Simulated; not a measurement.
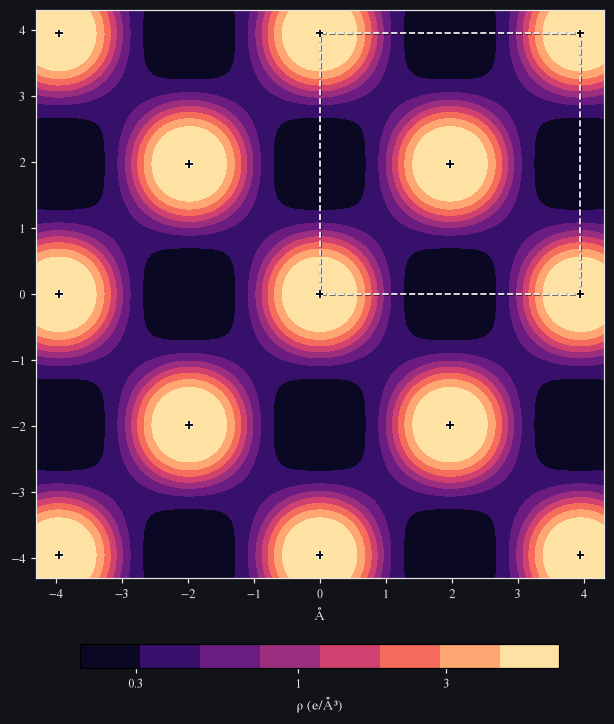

The valence electron density on a plane through atoms (crosses mark nuclei in the plane).

Computed with DFT r2SCAN, scalar-relativistic, plane waves, PAW.

Candidates:
A. Re, a = 3.95 Å, b = 3.95 Å, c = 3.95 Å, α = 90.00°, β = 90.00°, γ = 90.00°. Space group Fm-3m; computed pressure about −15 GPa in this cell; computed without spin polarisation.
B. Li2Se, a = 4.25 Å, b = 4.25 Å, c = 6.00 Å, α = 90.00°, β = 90.00°, γ = 90.00°. Space group Imm2; changed on purpose from its base cell (atom 1 (Li) moved by (+0.000, +0.225) A along [1 1 0] and z); not relaxed (largest force 0.5 eV/Å).
C. AlGa3N4, a = 4.47 Å, b = 4.47 Å, c = 4.47 Å, α = 90.00°, β = 90.00°, γ = 90.00°. Space group P-43m; a cell that goes back to a database of computed crystals (as listed there, or changed since), not necessarily the ambient phase.

> Which system is this?

Candidate A: Re on the (010) plane of the conventional cell, which holds Re. Re–Re (2.79 Å): ρ at the midpoint is about 0.4 e/Å³.

Wall-clock times: r2SCAN single point (2 runs), 12 to 27 s each on one thread of Arm Neoverse V1; r2SCAN cell relaxation (8 atoms), 68 s on 2 threads of Intel Xeon at 2.5 GHz (Skylake/Cascade Lake). The times give a sense of scale, and aren't a controlled comparison. The hosts were shared, and the program was a development build.
